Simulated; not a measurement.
# Calculations on Sb₂Au

### Relaxation

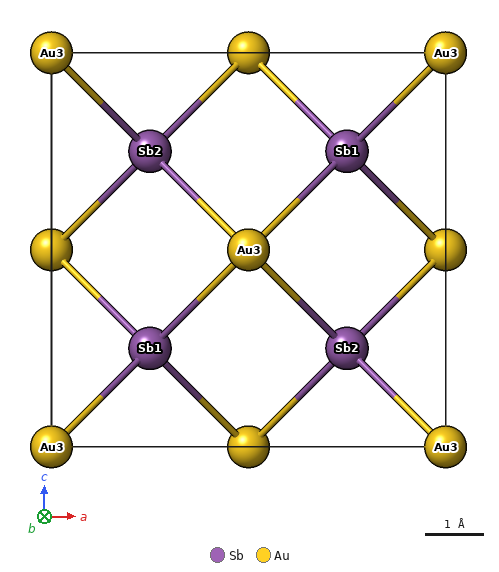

Crystalline Sb$_{2}$Au (set up in Fm-3m), before the relaxation. The picture is a ball-and-stick view of the conventional cell (4 times the calculation's cell), seen along the b axis. Lengths and directions refer to the drawn axes.

Case: relaxed at -3 GPa.

All numbers below come from an electronic-structure code, DFT r2SCAN, scalar-relativistic, plane waves, PAW.

Input file:
```yaml
crystal:
  lattice:
    - [0.0, 3.4510998672, 3.4510998672]
    - [3.4510998672, 0.0, 3.4510998672]
    - [3.4510998672, 3.4510998672, 0.0]
  atoms:
    - { symbol: Sb, position: [0.25, 0.25, 0.25] }
    - { symbol: Sb, position: [0.75, 0.75, 0.75] }
    - { symbol: Au, position: [0.0, 0.0, 0.0] }
basis:
  ecutwfc: 500
kpoints:
  mp_grid: { grid: [10, 10, 10] }
hamiltonian:
  xc: r2scan
scf:
  occupations: { method: gaussian, width: 0.1 }
output:
  forces: true
  stress: true
  eigenvalues: true
relax:
  adjacent_minimum: "off"
  f_tol: 0.008
  max_steps: 50
  cell: { stress_tol: 0.08, p_target: -3.0 }
```

Command:
```bash
dft run input.yaml --threads 1 --pin off --max-ram 2560MiB --backend cpu --events-out ev --progress --plain --runs-dir out
```

What does the optimiser find from here?

Answer. After 2 accepted moves (3 points after the start) the energy has risen by 6.5 meV per atom. With the target pressure of -3 GPa, the enthalpy E + pV changes by −1.2 meV per atom. All forces vanish by symmetry, so only the cell relaxes. Pressure: −2.06 GPa at the start and −3.02 GPa at the end. The SCF was repeated once at an unchanged geometry on a basis and grid sized afresh for the cell, which shifted the energy by 0.1 meV per atom at most. No atom moves by more than 0.005 Å relative to the cell. The drawn cell changes as follows: a = b = c 6.902 → 6.936 Å (+0.5 %); the volume changes by +1.5 %. Near-neighbour distances that change, for instance: Sb1–Au3 2.989 → 3.004 Å. The space group stays Fm-3m (No. 225).

### Relaxation

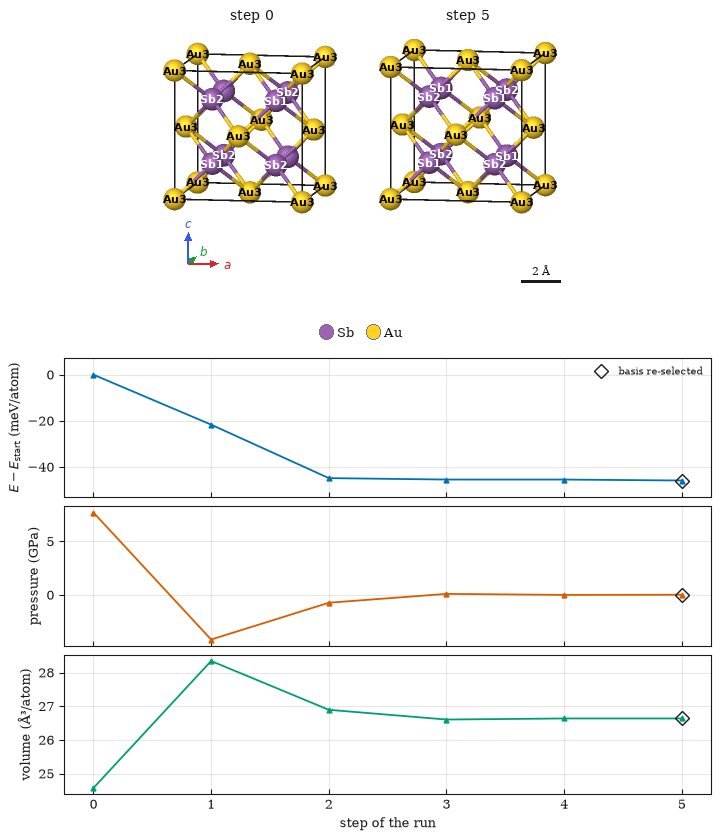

First and last geometry of a relaxation of crystalline Sb₂Au (set up in Fm-3m), with the history of the run. A ball-and-stick model of the conventional cell (4 times the calculation's cell), seen slightly off an axis. Lengths and directions refer to the drawn axes.

These are results of an electronic-structure code, DFT r2SCAN, scalar-relativistic, plane waves, PAW, not measurements.

Input file:
```yaml
crystal:
  lattice:
    - [0.0, 3.328, 3.328]
    - [3.328, 0.0, 3.328]
    - [3.328, 3.328, 0.0]
  atoms:
    - { symbol: Sb, position: [0.25, 0.25, 0.25] }
    - { symbol: Sb, position: [0.75, 0.75, 0.75] }
    - { symbol: Au, position: [0.0, 0.0, 0.0] }
basis:
  ecutwfc: 500
kpoints:
  mp_grid: { grid: [12, 12, 12] }
hamiltonian:
  xc: r2scan
scf:
  occupations: { method: gaussian, width: 0.1 }
output:
  forces: true
  stress: true
  eigenvalues: true
relax:
  adjacent_minimum: "off"
  f_tol: 0.005
  max_steps: 80
  cell: { stress_tol: 0.05 }
```

Command:
```bash
dft run input.yaml --threads 1 --pin off --max-ram 2560MiB --backend cpu --events-out ev --progress --plain --runs-dir out
```

What do the curves and the structures tell?

It converged. The atoms keep their places relative to the cell (all moves are under 0.005 Å). The drawn cell changes as follows: a = b = c 6.656 → 6.837 Å (+2.7 %); the volume changes by +8.4 %. Among the contacts that change: Sb1–Au3 2.882 → 2.961 Å. The space group stays Fm-3m (No. 225). After 4 accepted moves (5 points after the start) the energy has fallen by 45.9 meV per atom. All forces vanish by symmetry, so only the cell relaxes. The pressure goes from 7.69 to 0.02 GPa. The SCF was repeated once at an unchanged geometry on a basis and grid sized afresh for the cell, which shifted the energy by 0.4 meV per atom at most.

```json
{"step": "0", "E − E(0), meV/atom": "0.00", "pressure, GPa": "7.69", "volume, Å³/atom": "24.573", "note": ""}
{"step": "1", "E − E(0), meV/atom": "-21.67", "pressure, GPa": "-4.17", "volume, Å³/atom": "28.345", "note": ""}
{"step": "2", "E − E(0), meV/atom": "-44.86", "pressure, GPa": "-0.73", "volume, Å³/atom": "26.895", "note": ""}
{"step": "3", "E − E(0), meV/atom": "-45.48", "pressure, GPa": "0.10", "volume, Å³/atom": "26.606", "note": ""}
{"step": "4", "E − E(0), meV/atom": "-45.49", "pressure, GPa": "0.00", "volume, Å³/atom": "26.638", "note": ""}
{"step": "5", "E − E(0), meV/atom": "-45.90", "pressure, GPa": "0.02", "volume, Å³/atom": "26.638", "note": "same geometry, new basis"}
```

### Series

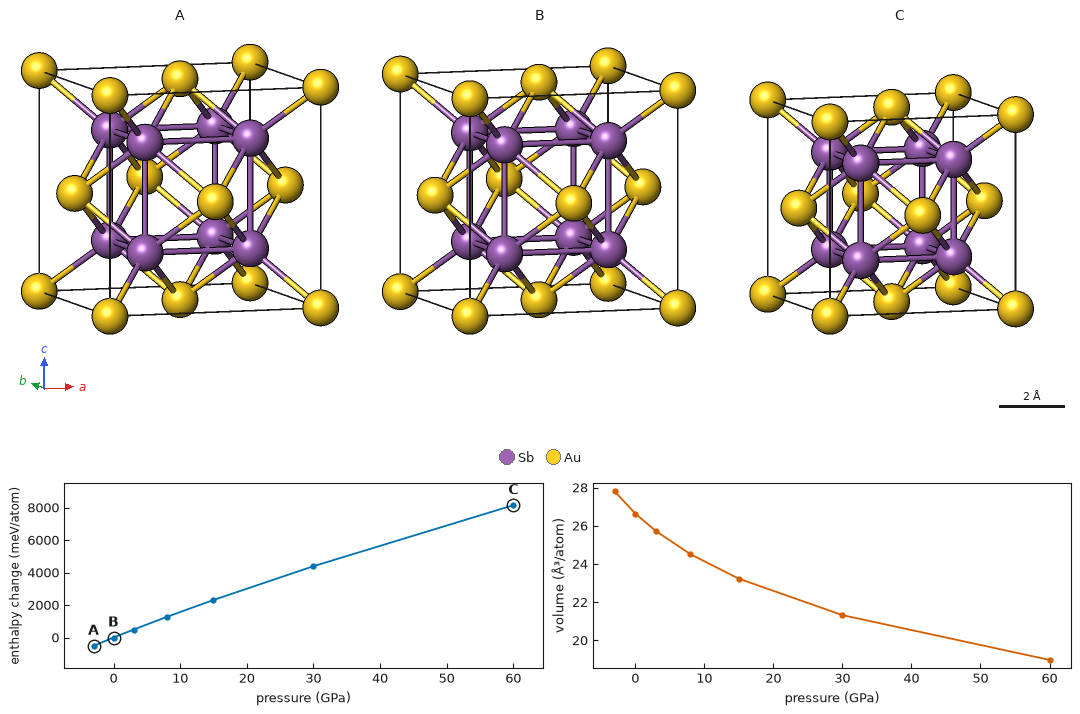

Members of a series of calculations on a crystal of Sb₂Au (set up in Fm-3m), marked on the first curve. A ball-and-stick model of the conventional cell (4 times the calculation's cell), seen slightly off an axis. Lengths and directions refer to the drawn axes.

These are results of an electronic-structure code, DFT r2SCAN, scalar-relativistic, plane waves, PAW, not measurements. Set-up: plane-wave cutoff 500 eV; occupations gaussian; smearing width 0.1 eV; no spin polarisation. The k-mesh is chosen for each cell (10×10×10, 12×12×12).

Q: How does the crystal respond to pressure?

A: The structure is relaxed at several pressures. A (pressure −3.0 GPa): enthalpy change −509 meV/atom, volume 27.81 Å³ per atom. B (pressure 0.0 GPa): enthalpy change 0.0 meV/atom, volume 26.64 Å³ per atom. C (pressure 60.0 GPa): enthalpy change 8142 meV/atom, volume 18.98 Å³ per atom. The rest compares A with C. Cell: a = b = c 6.936 → 6.107 Å (−12.0 %). Volume −31.8 %. Near-neighbour distances before and after: Sb–Sb 3.468 → 3.053 Å, Au–Sb 3.004 → 2.644 Å.

Run times: 8 of the runs behind this (inputs of 3 atoms) took 15 s to 2.2 min of wall time each (median 20 s), on one thread of AMD EPYC 9R45 (Zen 5) or Arm Neoverse V1. The hosts were shared with other jobs. The program was a development build.
